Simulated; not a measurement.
Geometry relaxation, with input and output: TlF3 (part 1 of 2)

The run: geometry relaxation of TlF3 (Pnma, 16 atoms in the cell). Method and program: DFT, r2SCAN, plane-wave PAW, default files, scalar-relativistic, no spin polarisation.

The structure derives from a Materials Project entry. It belongs to a series of runs on one base structure; here: functional r2SCAN, ions relaxed at fixed cell. Figures and captions count atoms from 1; the log counts them from 0 in places.

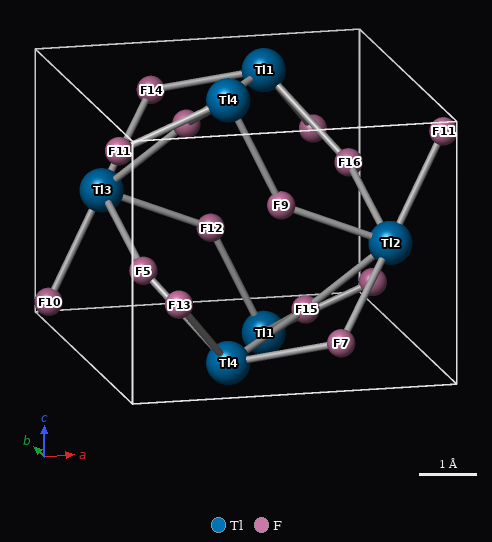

Fig. 1: The input geometry (ball-and-stick view of the cell of the calculation, seen slightly off an axis; atoms are numbered from 1 in the order of the input).

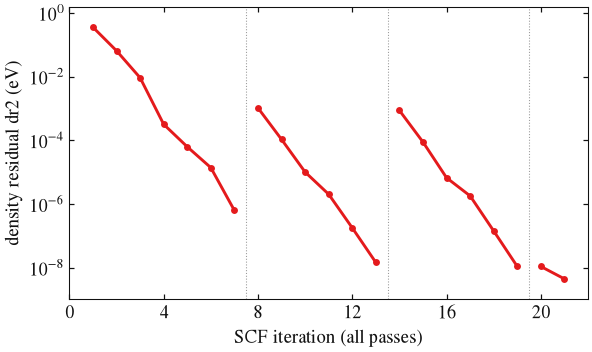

Fig. 2: Convergence of the self-consistent field: density residual dr2 against the SCF iteration. Dotted lines part the SCF passes that the log prints in full.

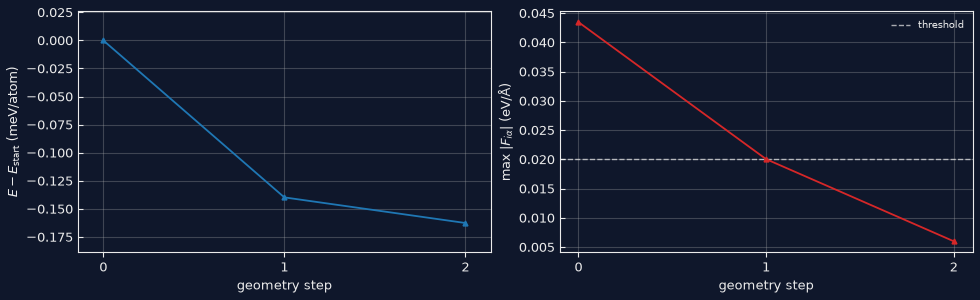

Fig. 3: Progress of the relaxation, step by step (the first geometry is step 0 here and step 1 in the log).

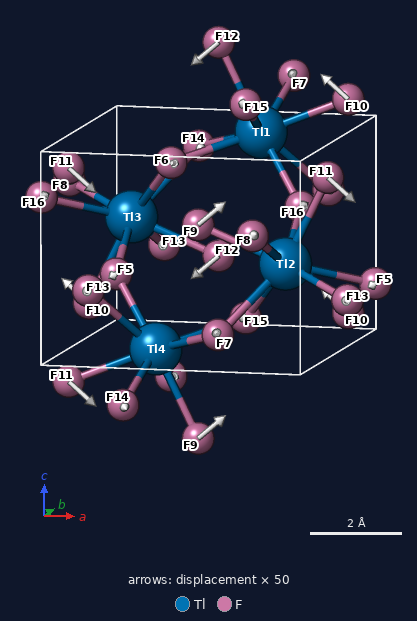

Fig. 4: The starting structure with the displacements as white arrows, magnified 50 times (ball-and-stick view of the cell of the calculation, with bonded neighbours outside it, seen slightly off an axis). After 2 geometry steps the energy has fallen by 0.2 meV per atom. The largest force component goes from 0.043 to 0.006 eV/Å. The largest moves, 0.017 Å, are those of F9, F10, F11 and F12. Largest moves by element: F 0.017 Å, Tl 0.001 Å. The cell stays as it was. Among the contacts that change: Tl1–F10 2.153 → 2.147 Å, Tl1–F14 2.235 → 2.230 Å, Tl1–F15 2.422 → 2.427 Å, Tl1–F12 2.204 → 2.200 Å. The space group stays Pnma (No. 62). (Atoms are counted from 1 in the order of the input.)

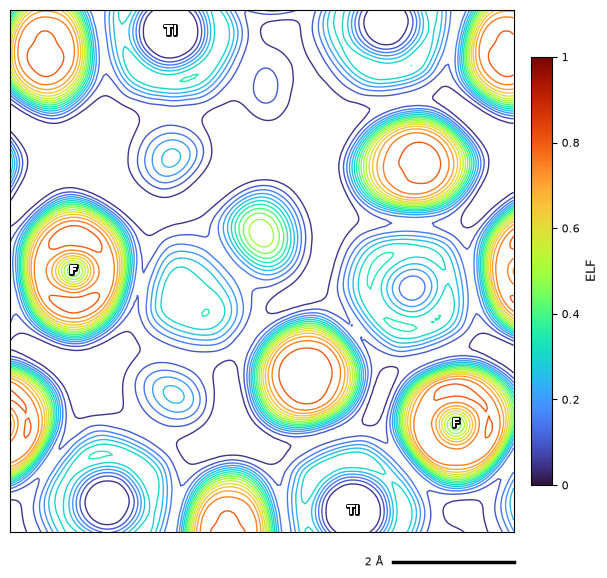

Fig. 5: ELF on the (111) plane of the conventional cell. Atoms in the plane: Tl and F. Tl–F (2.23 Å): the ELF peaks at about 0.80 in the valence shell of F, 0.6 Å from its nucleus, and drops to about 0.10 between the two atoms. In a PAW calculation such maps are meaningful between the atoms, not at the nuclei.

These pictures come from the run below.

### Input file
```yaml
crystal:
  lattice:
    - [5.93318984, 0.0, 0.0]
    - [0.0, 7.00645621, 0.0]
    - [0.0, 0.0, 4.80009224]
  atoms:
    - { symbol: Tl, position: [0.62979863, 0.75, 0.95978001] }
    - { symbol: Tl, position: [0.87020137, 0.25, 0.45978001] }
    - { symbol: Tl, position: [0.12979863, 0.75, 0.54021999] }
    - { symbol: Tl, position: [0.37020137, 0.25, 0.04021999] }
    - { symbol: F, position: [0.16358579, 0.4332536, 0.34243532] }
    - { symbol: F, position: [0.33641421, 0.5667464, 0.84243532] }
    - { symbol: F, position: [0.66358579, 0.0667464, 0.15756468] }
    - { symbol: F, position: [0.83641421, 0.9332536, 0.65756468] }
    - { symbol: F, position: [0.53374192, 0.25, 0.62788619] }
    - { symbol: F, position: [0.96625808, 0.75, 0.12788619] }
    - { symbol: F, position: [0.03374192, 0.25, 0.87211381] }
    - { symbol: F, position: [0.46625808, 0.75, 0.37211381] }
    - { symbol: F, position: [0.16358579, 0.0667464, 0.34243532] }
    - { symbol: F, position: [0.33641421, 0.9332536, 0.84243532] }
    - { symbol: F, position: [0.66358579, 0.4332536, 0.15756468] }
    - { symbol: F, position: [0.83641421, 0.5667464, 0.65756468] }
kpoints:
  mp_grid: { grid: [5, 4, 6] }
scf:
  occupations: { method: fermi_dirac, width: 0.01 }
hamiltonian:
  xc: r2scan
  pseudopotentials: { kind: paw }
output:
  forces: true
  stress: true
  populations: true
  efg: { contact_densities: true }
  write_density: true
  write_potential: true
  elf: true
  volumetric_format: npy
relax:
  f_tol: 0.02
  max_steps: 60
```

Launched with:
```bash
dft run input.yaml --threads 4 --pin off --max-ram 8192MiB --backend cpu --events-out ev --progress --plain --runs-dir out
```

### What the program printed
```
Warning: output.stress: scf.convergence.dr2_threshold = 1e-7 eV (the SCF's general default) is looser than the 1.6e-9 eV advised for a printed stress (1e-10 eV for each atom of the cell: 16). What an SCF threshold leaves in a stress goes as its square root, and in the free energy as the threshold itself, and one threshold admits the most on a small cell: of the crystals measured, under no hybrid functional and no lock of the moments, on runs that ended without the residual-converged pass, on stresses that held no estimate of that error, the worst erred by over 100 MPa in a component at 1e-7 eV an atom and by under 5 at 1e-10. Every solve of this run answers to scf.convergence.dr2_threshold, and the tensor of one is reported: a single SCF on the reported geometry and on this run's grids (its basis.xc_grid and basis.ecutrho_ratio typed), with scf.convergence.dr2_threshold at 1.6e-9 eV or tighter, prints it and tightens no other solve. Else set scf.convergence.dr2_threshold to 1.6e-9 eV or tighter. The threshold is an SCF's pass mark: one that does not reach it within its budget of iterations ends unconverged, or closes short of it on a stop that the run arms, and scf.convergence.dr2_threshold's page says what that costs each kind of run
Tl: output.efg is read without spin–orbit coupling, which moves field gradients at and beside such atoms by some per cent and up to a factor of two; PAW files take it under magnetization.noncollinear and magnetization.spin_orbit
Engine: dft, aarch64-unknown-linux-gnu
Pseudopotentials: kind: paw
Pseudopotential: Tl, paw, valence charge 13, recommended cutoff 500 eV (meta_gga), Tl.paw
Pseudopotential: F, paw, valence charge 7, recommended cutoff 500 eV (meta_gga), F.paw
Functional definition: r2SCAN
  parameter k0 = 0.174
  parameter k1 = 0.065
  parameter a1 = 4.9479
  exchange = r2scan_x(k0 = k0, k1 = k1, a1 = a1)
  correlation = r2scan_c
Crystal: 16 atoms, lattice volume = 199.543 Å³
Basis set: ecut = 500 eV, 5069 PW (Γ), exchange–correlation on 180×216×144 points (64 copies of the dense FFT grid, shifted against one another)
Bands: 84, of which v1, the nominal top of the filled ones, is band 68 counted from 1 (67 counted from 0)
Symmetry: 8 space group operations
Space group: Pnma (ITA 62), of the structure as read, at distance tolerance 5.8e-5 Å
k-points: 36 of 120
Non-local potential: Tl, projectors of the file, l = 0: 2, l = 1: 2, l = 2: 2, l = 3: 1
Non-local potential: F, projectors of the file, l = 0: 2, l = 1: 2, l = 2: 1
PAW form: soft (Blöchl's): semilocal exchange-correlation on the pseudo side does not see the compensation charge
PAW frozen core: Tl, regenerated for the run's functional (the file was generated under x = pbe(κ = 0.804, μ = 0.2195149727645171), c = pbe(β = 0.06672455060314922))
PAW frozen core: F, regenerated for the run's functional (the file was generated under x = pbe(κ = 0.804, μ = 0.2195149727645171), c = pbe(β = 0.06672455060314922))
PAW one-centre angular grid: Tl, 590 points (default); XC on 160 Gauss nodes
PAW one-centre angular grid: F, 302 points (default); XC on 160 Gauss nodes
Initial density: superposition of atomic densities (neutral atoms: chi_scale 0, normalization atom), corrected by the library's trained network
Initial wavefunctions: pseudopotential atomic-orbital guess
Functional: x = r2scan, c = r2scan; τ floored in thin density (d = 2e-4 eV/Å³)
SCF iter   1: F=—  HF=-55548.585163 eV  |F-HF|=—  |Δ(HF+E_count)|=         —  Δρ=1.53e-2  dr2=3.55e-1  dr2_τ=5.16e-1  ethr=1.77e-3  ⟨swp⟩=6.0  Hψ=11547  notcnv=0  defer=10
preconditioner: auto → Resta (q_TF=auto, 2.559 Å⁻¹)  ε∞=3.9  [insulator: Δε(μ)=2.058 eV  Ē_g=18.058 eV  σ=0.010 eV  W_gap=1.00  n_scr=54 (ndim 8)  ℏωp=30.7 eV  f_vac=0.057  D(μ)=0.00/eV (n_scr^D=0)  ε∞_Penn≈3.9]
SCF iter   2: F=—  HF=-55548.710710 eV  |F-HF|=—  |Δ(HF+E_count)|=   1.26e-1  Δρ=7.82e-3  dr2=6.48e-2  dr2_τ=6.44e-3  ethr=2.61e-4  ⟨swp⟩=2.4  Hψ=5343  notcnv=0  defer=432
SCF iter   3: F=—  HF=-55548.705134 eV  |F-HF|=—  |Δ(HF+E_count)|=   5.58e-3  Δρ=2.21e-3  dr2=9.22e-3  dr2_τ=8.22e-4  ethr=4.77e-5  ⟨swp⟩=2.0  Hψ=2736  notcnv=0  defer=432
SCF iter   4: F=—  HF=-55548.703516 eV  |F-HF|=—  |Δ(HF+E_count)|=   1.62e-3  Δρ=4.84e-4  dr2=3.19e-4  dr2_τ=5.07e-5  ethr=6.78e-6  ⟨swp⟩=2.0  Hψ=4024  notcnv=0  defer=432
SCF iter   5: F=—  HF=-55548.703640 eV  |F-HF|=—  |Δ(HF+E_count)|=   1.24e-4  Δρ=1.90e-4  dr2=6.28e-5  dr2_τ=5.60e-6  ethr=2.34e-7  ⟨swp⟩=2.3  Hψ=4761  notcnv=0  defer=432
SCF iter   6: F=—  HF=-55548.703635 eV  |F-HF|=—  |Δ(HF+E_count)|=   5.40e-6  Δρ=9.51e-5  dr2=1.39e-5  dr2_τ=1.20e-6  ethr=4.62e-8  ⟨swp⟩=2.0  Hψ=4841  notcnv=0  defer=432
SCF iter   7: F=-55548.703633 eV  HF=-55548.703632 eV  |F-HF|=5.12e-7  |Δ(HF+E_count)|=   2.23e-6  Δρ=1.87e-5  dr2=6.31e-7  dr2_τ=1.06e-7  ethr=7.35e-9  ⟨swp⟩=9.0  Hψ=24373  notcnv=0
SCF 1 converged in 7 iterations: F = -55548.703633 eV  dr2 = 6.31e-7
  greatest PAW one-centre occupation: 0.977 electrons in one spin orbital (limit 2), on the Tl atom at site 2 (counted from 0), in its partial waves of l = 2
relax step   1: F+E_penalty+E_count = -55548.70363291 eV  Δ(F+E_penalty+E_count) = +0.000e0 eV  max|allowed force component| = 4.347e-2 eV/Å  Δτ_max = 0.0000 Å  (7 SCF iters, dr2 threshold 1.00e-5 eV, accepted)
Initial density: handed on by an earlier stage of this run
Initial wavefunctions: those handed on with the density
iter 1 solved again at ethr=7.85e-7 eV; its pass at ethr=3.10e-3 eV (dr2=1.07e-3 eV) is discarded
SCF iter   1: F=—  HF=-55548.697828 eV  |F-HF|=—  |Δ(HF+E_count)|=         —  Δρ=1.46e-3  dr2=1.04e-3  dr2_τ=3.71e-2  ethr=7.85e-7  ⟨swp⟩=2.0  Hψ=8499  notcnv=0  defer=432
preconditioner: auto → Resta (q_TF=auto, 2.559 Å⁻¹)  ε∞=3.9  [insulator: Δε(μ)=1.955 eV  Ē_g=17.969 eV  σ=0.010 eV  W_gap=1.00  n_scr=54 (ndim 8)  ℏωp=30.7 eV  f_vac=0.058  D(μ)=0.00/eV (n_scr^D=0)  ε∞_Penn≈3.9]
SCF iter   2: F=—  HF=-55548.705659 eV  |F-HF|=—  |Δ(HF+E_count)|=   7.83e-3  Δρ=5.81e-4  dr2=1.07e-4  dr2_τ=4.23e-5  ethr=7.65e-7  ⟨swp⟩=2.0  Hψ=5184  notcnv=0  defer=432
SCF iter   3: F=—  HF=-55548.705709 eV  |F-HF|=—  |Δ(HF+E_count)|=   5.07e-5  Δρ=1.68e-4  dr2=1.01e-5  dr2_τ=4.10e-6  ethr=7.90e-8  ⟨swp⟩=2.0  Hψ=4764  notcnv=0  defer=432
SCF iter   4: F=—  HF=-55548.705870 eV  |F-HF|=—  |Δ(HF+E_count)|=   1.60e-4  Δρ=4.25e-5  dr2=2.03e-6  dr2_τ=2.72e-7  ethr=7.43e-9  ⟨swp⟩=2.0  Hψ=5004  notcnv=0  defer=432
SCF iter   5: F=—  HF=-55548.705869 eV  |F-HF|=—  |Δ(HF+E_count)|=   2.53e-7  Δρ=1.04e-5  dr2=1.79e-7  dr2_τ=2.03e-8  ethr=1.49e-9  ⟨swp⟩=2.0  Hψ=4832  notcnv=0  defer=432
SCF iter   6: F=-55548.705869 eV  HF=-55548.705869 eV  |F-HF|=4.96e-9  |Δ(HF+E_count)|=   3.15e-8  Δρ=2.77e-6  dr2=1.47e-8  dr2_τ=1.47e-9  ethr=7.35e-11  ⟨swp⟩=7.0  Hψ=17424  notcnv=0
SCF 2 converged in 6 iterations: F = -55548.705869 eV  dr2 = 1.47e-8
relax step   2: F+E_penalty+E_count = -55548.70586928 eV  Δ(F+E_penalty+E_count) = -2.236e-3 eV  max|allowed force component| = 2.004e-2 eV/Å  Δτ_max = 0.0101 Å  (6 SCF iters, accepted)
SCF iter   1: F=—  HF=-55548.702468 eV  |F-HF|=—  |Δ(HF+E_count)|=         —  Δρ=1.16e-3  dr2=8.68e-4  dr2_τ=1.76e-2  ethr=3.70e-6  ⟨swp⟩=3.1  Hψ=6519  notcnv=0  defer=432
preconditioner: auto → Resta (q_TF=auto, 2.559 Å⁻¹)  ε∞=3.9  [insulator: Δε(μ)=1.964 eV  Ē_g=17.977 eV  σ=0.010 eV  W_gap=1.00  n_scr=54 (ndim 8)  ℏωp=30.7 eV  f_vac=0.059  D(μ)=0.00/eV (n_scr^D=0)  ε∞_Penn≈3.9]
SCF iter   2: F=—  HF=-55548.706050 eV  |F-HF|=—  |Δ(HF+E_count)|=   3.58e-3  Δρ=4.56e-4  dr2=8.83e-5  dr2_τ=2.52e-5  ethr=6.39e-7  ⟨swp⟩=2.0  Hψ=6084  notcnv=0  defer=432
SCF iter   3: F=—  HF=-55548.706227 eV  |F-HF|=—  |Δ(HF+E_count)|=   1.77e-4  Δρ=1.33e-4  dr2=6.69e-6  dr2_τ=2.65e-6  ethr=6.49e-8  ⟨swp⟩=2.1  Hψ=4735  notcnv=0  defer=432
SCF iter   4: F=—  HF=-55548.706234 eV  |F-HF|=—  |Δ(HF+E_count)|=   7.14e-6  Δρ=4.23e-5  dr2=1.80e-6  dr2_τ=2.79e-7  ethr=4.92e-9  ⟨swp⟩=2.0  Hψ=4946  notcnv=0  defer=432
SCF iter   5: F=—  HF=-55548.706234 eV  |F-HF|=—  |Δ(HF+E_count)|=   2.94e-7  Δρ=9.16e-6  dr2=1.43e-7  dr2_τ=1.35e-8  ethr=1.33e-9  ⟨swp⟩=2.0  Hψ=4863  notcnv=0  defer=432
SCF iter   6: F=-55548.706234 eV  HF=-55548.706234 eV  |F-HF|=3.54e-9  |Δ(HF+E_count)|=   1.27e-9  Δρ=2.35e-6  dr2=1.10e-8  dr2_τ=8.08e-10  ethr=7.35e-11  ⟨swp⟩=7.0  Hψ=17424  notcnv=0
SCF 3 converged in 6 iterations: F = -55548.706234 eV  dr2 = 1.10e-8
  greatest PAW one-centre occupation: 0.977 electrons in one spin orbital (limit 2), on the Tl atom at site 3 (counted from 0), in its partial waves of l = 2
relax step   3: F+E_penalty+E_count = -55548.70623413 eV  Δ(F+E_penalty+E_count) = -3.648e-4 eV  max|allowed force component| = 5.995e-3 eV/Å  Δτ_max = 0.0072 Å  (6 SCF iters, accepted)
NSCF: frozen V_eff on 36 k-points
the band table was solved once a step of the walk had ended and its energy, with any forces and stress, was formed, with the checks that follow a solve (13992 applications of the Hamiltonian). They found nothing against the state; the energy, forces and stress were not computed again (output.eigenvalues in the input reference)
iter 1 solved again at ethr=8.05e-12 eV; its pass at ethr=3.10e-3 eV (dr2=1.09e-8 eV) is discarded
SCF iter   1: F=—  HF=-55548.706234 eV  |F-HF|=—  |Δ(HF+E_count)|=         —  Δρ=2.35e-6  dr2=1.10e-8  dr2_τ=8.08e-10  ethr=8.05e-12  ⟨swp⟩=1.0  Hψ=8455  notcnv=0
preconditioner: auto → Resta (q_TF=auto, 2.559 Å⁻¹)  ε∞=3.9  [insulator: Δε(μ)=1.959 eV  Ē_g=17.976 eV  σ=0.010 eV  W_gap=1.00  n_scr=54 (ndim 8)  ℏωp=30.7 eV  f_vac=0.059  D(μ)=0.00/eV (n_scr^D=0)  ε∞_Penn≈3.9]
SCF iter   2: F=-55548.706234 eV  HF=-55548.706234 eV  |F-HF|=1.96e-9  |Δ(HF+E_count)|=   2.82e-9  Δρ=1.45e-6  dr2=4.48e-9  dr2_τ=2.56e-10  ethr=8.05e-12  ⟨swp⟩=6.0  Hψ=14976  notcnv=0
SCF 4 converged in 2 iterations: F = -55548.706234 eV  dr2 = 4.48e-9
NSCF: frozen V_eff on 36 k-points
the band table was solved once a step of the walk had ended and its energy, with any forces and stress, was formed, with the checks that follow a solve (11232 applications of the Hamiltonian). They found nothing against the state; the energy, forces and stress were not computed again (output.eigenvalues in the input reference)
SCF converged after 2 iterations
Free energy (F): -55548.706234 eV
Harris-Foulkes:  -55548.706234 eV  (|F-HF|=1.96e-9)
Internal energy: -55548.706234 eV  (E = F + TS)
E sigma→0 (E₀):  -55548.706234 eV
Fermi energy:    5.029933 eV
--- Per-component energies (eV) ---
  E_band       = -402.694874
  E_kinetic    = 3871.321492
  E_local      = -9699.572542  (includes V_loc(G=0)·N_el)
  E_nonlocal   = 2158.653459
  E_hartree    = 3575.125185
  E_xc         = -1791.335945
  E_vxc        = -1971.651793  (∫ρ·V_xc dr)
  E_paw        = -43272.457853  (= ΣΔE_a)
  E_vpaw       = -2055.553954  (= ΣTr[D̂ρ^β])
  E_aug_tail   = 0.012148  (compensation charges beyond the density's cutoff)
  E_vtau       = 143.846941  (kinetic-family band-sum trace: ∫τ·v_τ [+ j·A + Jᵃ·Aᵃ] dr)
  E_ewald      = -10394.234524
  E_core_change = 3.782346  (= ΣΔE_core)
  E_smearing   = -0.000000  (= −TS)
  E_closure    = 0.000000  (closes the sum)
  Σ components = -55548.706234   (vs F -55548.706234, Δ=0.00e0)
--- Forces (eV/Å), atoms counted from 1 ---
  atom   1  Tl    -0.00165894     0.00000000    -0.00599671
  atom   2  Tl     0.00165894     0.00000000    -0.00599671
  atom   3  Tl    -0.00165894     0.00000000     0.00599671
  atom   4  Tl     0.00165894     0.00000000     0.00599671
  atom   5  F     -0.00261413     0.00077318    -0.00131967
  atom   6  F      0.00261413    -0.00077318    -0.00131967
  atom   7  F     -0.00261413    -0.00077318     0.00131967
  atom   8  F      0.00261413     0.00077318     0.00131967
  atom   9  F     -0.00090426     0.00000000     0.00099079
  atom  10  F      0.00090426    -0.00000000     0.00099079
  atom  11  F     -0.00090426    -0.00000000    -0.00099079
  atom  12  F      0.00090426     0.00000000    -0.00099079
  atom  13  F     -0.00261413    -0.00077318    -0.00131967
  atom  14  F      0.00261413     0.00077318    -0.00131967
  atom  15  F     -0.00261413     0.00077318     0.00131967
  atom  16  F      0.00261413    -0.00077318     0.00131967
  max |Σ_I F_I| component: 4.34e-19 eV/Å
--- Stress (GPa, compression-positive) ---
       -0.075265       0.000000       0.000000
        0.000000       0.183490       0.000000
        0.000000       0.000000       0.220052
  P = ⅓ Tr σ = 0.1094 GPa (1.094 kbar)
```

Timing: the run behind this (16 atoms in its input) took 66 s on 4 threads of Arm Neoverse V2, with a peak memory of 1.7 GiB. The host was shared, and the program was a development build.
